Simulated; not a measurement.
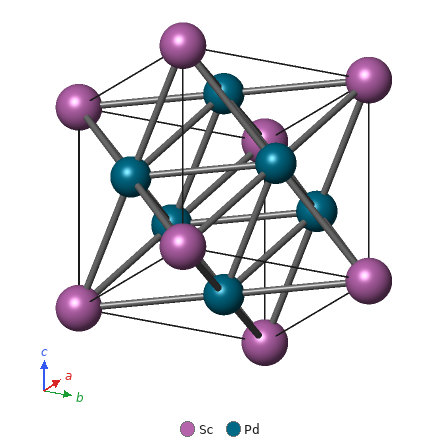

Ball-and-stick drawing of the structure, looking from a general direction. The parallelepiped is the simulation cell.

The run was set up as follows:
```yaml
crystal:
  lattice:
    - [3.9430629062, 0.0, 0.0]
    - [0.0, 3.9430629062, 0.0]
    - [0.0, 0.0, 3.9430629062]
  atoms:
    - { symbol: Sc, position: [0.0, 0.0, 0.0] }
    - { symbol: Pd, position: [0.0, 0.5, 0.5] }
    - { symbol: Pd, position: [0.5, 0.0, 0.5] }
    - { symbol: Pd, position: [0.5, 0.5, 0.0] }
basis:
  ecutwfc: 420
kpoints:
  mp_grid: { grid: [10, 10, 10] }
hamiltonian:
  xc: pbesol
scf:
  occupations: { method: fermi_dirac, width: 0.15 }
output:
  forces: true
  stress: true
  eigenvalues: true
elastic:
  mode: relaxed_ion
  amplitude: 0.005
  stencil: two_point
```
Run as:
```sh
dft run input.yaml --threads 1 --pin off --max-ram 3072MiB --backend cpu --events-out ev --progress --plain --runs-dir out
```

The calculation used an electronic-structure code, DFT PBEsol, scalar-relativistic, plane waves, PAW, with plane waves up to 420 eV, Brillouin-zone sampling on a 10×10×10 mesh, Fermi-Dirac smearing of 0.15 eV, no spin polarisation.

> Predict the gap.

A metal: bands cross the Fermi level.

> Give the pressure and its sign.

The computed pressure is 0.0 GPa, close to zero.

It goes back to a structure as deposited in the Crystallography Open Database. Earlier steps of the study, as a rule a relaxation of our own, may have changed the cell and positions, so they can lie some per cent off the listed ones. The program was used for an electronic-structure calculation on it.

Run time: the PBEsol elastic-constant run behind this (4 atoms in its input) took 97 s of wall time on one thread of Arm Neoverse V1, with a peak memory of 0.61 GiB. The host was shared, and the program was a development build.
